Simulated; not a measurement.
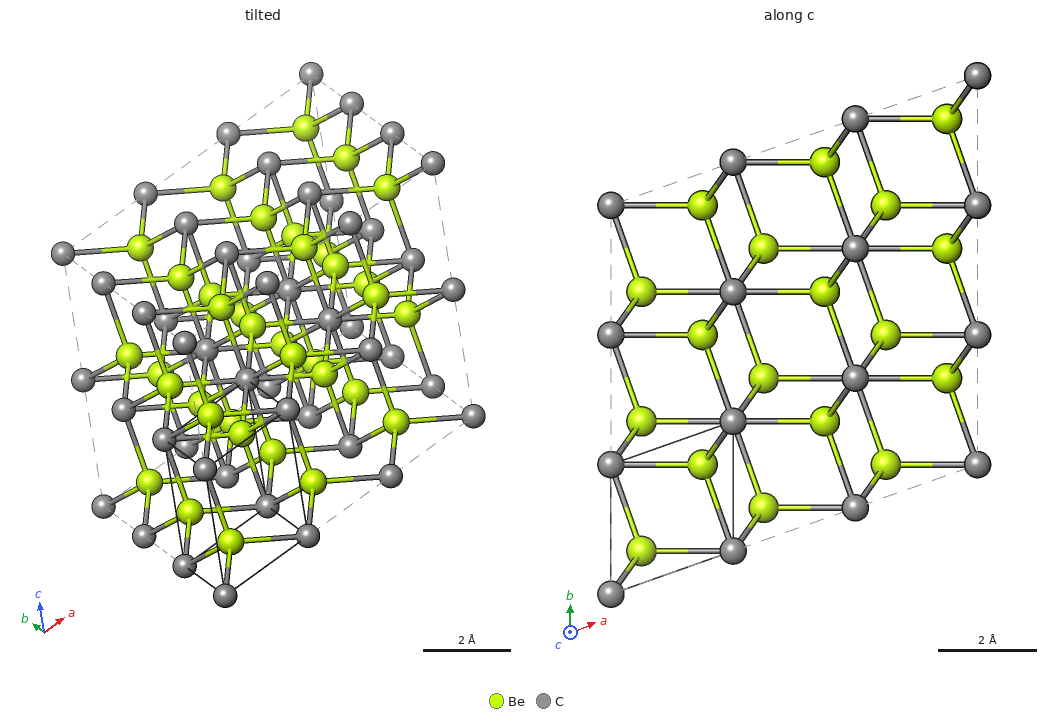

Ball-and-stick drawing of the structure, looking slightly off an axis and along the c axis. The simulation cell (solid box) is repeated to 3×3×2 cells.

Input deck:
```yaml
crystal:
  lattice:
    - [0.0, 2.1604856457, 2.1604856457]
    - [2.1604856457, 0.0, 2.1604856457]
    - [2.1604856457, 2.1604856457, 0.0]
  atoms:
    - { symbol: Be, position: [0.75, 0.75, 0.75] }
    - { symbol: Be, position: [0.25, 0.25, 0.25] }
    - { symbol: C, position: [0.0, 0.0, 0.0] }
kpoints:
  mp_grid: { grid: [10, 10, 10] }
  band_path:
    path:
      - [0.0, 0.0, 0.0]
      - [0.5, 0.0, 0.5]
      - [0.625, 0.25, 0.625]
      - [0.375, 0.375, 0.75]
      - [0.5, 0.5, 0.5]
      - [0.5, 0.25, 0.75]
      - [0.0, 0.5, 0.5]
    npoints: 1
hamiltonian:
  xc: lda
scf:
  occupations: { method: fixed }
  n_extra_bands: 4
output:
  forces: true
  stress: true
  eigenvalues: true
```
Run as:
```sh
dft run input.yaml --threads 2 --pin off --max-ram 29491MiB --backend cpu --events-out ev --progress --plain --runs-dir out
```

Level of theory and settings: DFT, LDA, plane waves, PAW, 420 eV cutoff, k-points on a 10×10×10 grid, no spin polarisation.

Question: Is it conducting or gapped at this level?

Answer: A semiconductor at this level, with a gap of 1.19 eV, indirect; the smallest direct gap is 4.04 eV.

Question: Give the pressure and its sign.

Answer: The computed pressure is -7.5 GPa (stretched: it would shrink).

It goes back to a structure listed in the Materials Project. Earlier steps of the study may have refined or changed the cell and positions. It went into a calculation with the program.

At this level of theory the cell isn't at rest (stretched, at -7 GPa), so its distances can differ from those at equilibrium, the more so the softer the solid.

Cost: the LDA single point behind this (3 atoms in its input) needed 0.6 s (wall time) on 2 threads of AMD EPYC 7R13 (Zen 3), with a peak memory of 0.37 GiB. The host was shared with other jobs. The program was a development build.
